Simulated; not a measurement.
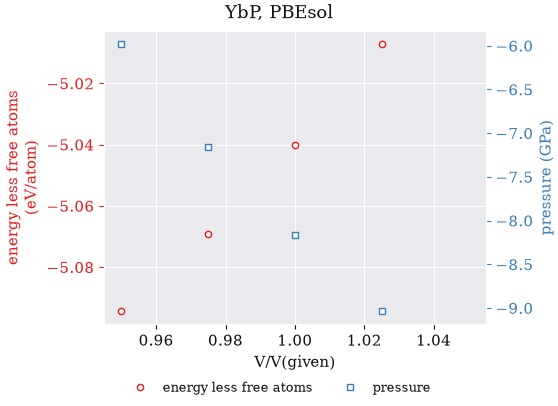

The plot gives the computed energy less free atoms and pressure against V/V(given) for YbP, space group Fm-3m (No. 225).

The given structure:
```
Yb P
1.0
     0.00000    2.90012    2.90012
     2.90012    0.00000    2.90012
     2.90012    2.90012    0.00000
Yb P
1 1
Direct
  0.50000 0.50000 0.50000
  0.00000 0.00000 0.00000
```

How it was computed, with an electronic-structure code: periodic Kohn-Sham DFT of a crystal at fixed atoms, scaled to the stated factor times the given cell; pressure positive in compression, energy less spherical unpolarised free atoms. Level: PBEsol.

- method: all-electron LAPW
- relativity: scalar
- k mesh: 12×12×12
- occupations: Fermi–Dirac
- smearing width: 0.03 eV
- basis error target: 0.5 (meV/atom)
- nucleus: Gaussian

V(given) is 24.39 Å³/atom.

The point at V/V(given) 1.050 is left out of the plot. What does the calculation give there?

```tsv
V/V(given)	energy less free atoms (eV/atom)	pressure (GPa)
1.050	-4.9714	-9.775
```

Note: no spin-orbit coupling on heavy atoms; open f shell, the state may not be the lowest; the volumes run don't bracket the minimum of the energy, so any equilibrium value is extrapolated.

Timing: 5 timed runs behind this (inputs of 2 atoms) needed 31 to 41 s of wall time each (median 34 s), on one thread (processor not recorded). The program was a development build.
